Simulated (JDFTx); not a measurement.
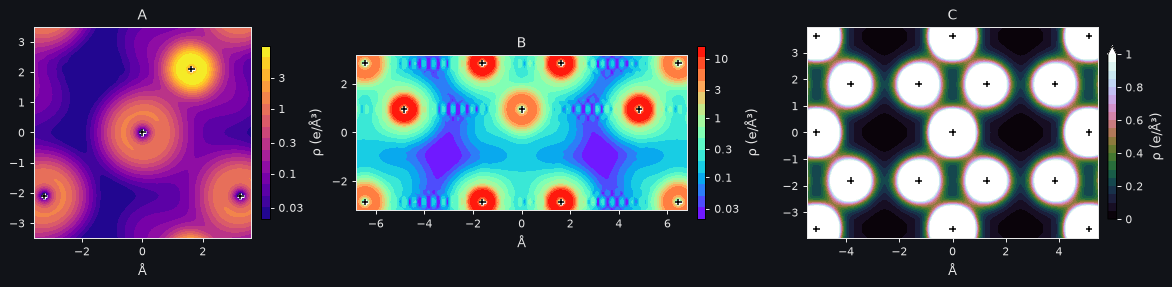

The valence charge density (pseudo) of 3 systems, each on a plane through atoms (crosses mark nuclei in the plane).

Method: JDFTx, Kohn-Sham DFT of a periodic cell, PBE, PseudoDojo-SR-PBE-0.5-standard.

System 1: HfO2, the (110) plane of the conventional cell. Space group Fm-3m; computed pressure about −5 GPa in this cell.

```
Hf O
1.0
     5.11500    0.00000    0.00000
     0.00000    5.11500    0.00000
     0.00000    0.00000    5.11500
Hf O
4 8
Direct
  0.00000 0.00000 0.00000
  0.50000 0.50000 0.00000
  0.50000 0.00000 0.50000
  0.00000 0.50000 0.50000
  0.75000 0.25000 0.25000
  0.25000 0.75000 0.25000
  0.25000 0.25000 0.75000
  0.75000 0.75000 0.75000
  0.25000 0.25000 0.25000
  0.75000 0.75000 0.25000
  0.75000 0.25000 0.75000
  0.25000 0.75000 0.75000
```

System 2: TiBr2, the (110) plane of the conventional cell. Space group P-3m1.

System 3: MoSe2, the (110) plane of the conventional cell. Space group P6₃/mmc; not relaxed (largest force 1.1 eV/Å); computed pressure about 8 GPa in this cell.

Question: Which map belongs to which system?

Answer: Panel A is system 2, TiBr2: the plane holds Br and Ti. Ti–Br (2.65 Å): ρ at the midpoint is about 0.32 e/Å³, with its minimum of 0.27 e/Å³ about 1.2 Å from Ti. Panel B is system 3, MoSe2: the plane holds Mo and Se. Mo–Se (2.49 Å): ρ is about 0.57 e/Å³ halfway. Panel C is system 1, HfO2: the plane holds Hf and O. Hf–O (2.21 Å): the density is about 0.49 e/Å³ at the midpoint.

Timing: 3 timed runs behind this (PBE single point; inputs of 3 to 6 atoms) took 31 s to 11 min of wall time each, on one thread of various Arm Neoverse and Intel Xeon processors. Launch command of the longest: `jdftx -c 1 -i MoSe2.in -o MoSe2.out`. The hosts were shared with other jobs.
